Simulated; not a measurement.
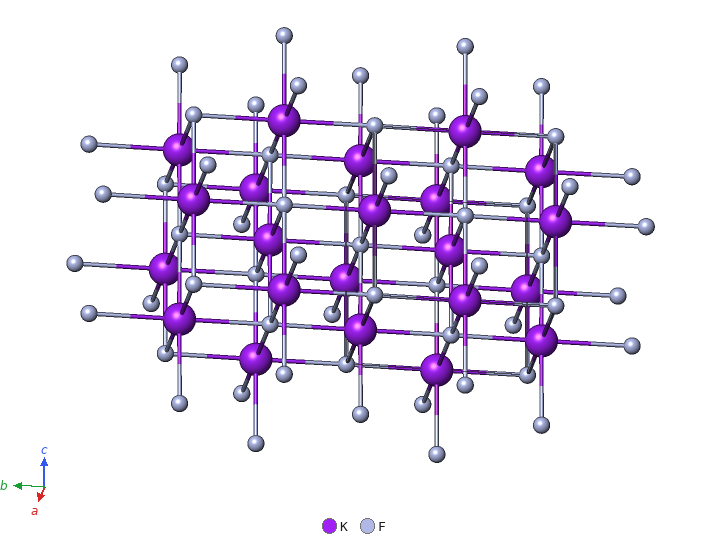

Structure drawing (ball-and-stick), viewed from a general direction. The structure is repeated 1×2×1 times; solid lines mark one drawn cell (a repeat of the simulation cell). A few atoms beyond the faces are included.

KF, a = 5.35 Å, b = 5.35 Å, c = 5.35 Å, α = 90.00°, β = 90.00°, γ = 90.00°.

The numbers come from DFT LDA, scalar-relativistic, plane waves, PAW, using a cutoff energy of 420 eV, k-points about 0.25 Å⁻¹ apart, Gaussian smearing of 0.05 eV, no spin polarisation.

Question: Classify it as metallic or gapped, with the value.

Answer: An insulator at this level, with a gap of 5.80 eV on the k-mesh (the true edges may lie between mesh points, so the gap can be somewhat smaller).

Question: What is the computed pressure?

Answer: The computed pressure is -3.5 GPa (stretched: it would shrink).

The cell started as a structure as deposited in the Crystallography Open Database. The cell was then strained or its atoms displaced on purpose. A calculation with the program used it as input.

Run time: the LDA single point behind this (2 atoms in its input) took 4.1 s of wall time on one thread (processor not recorded). The program was a development build.
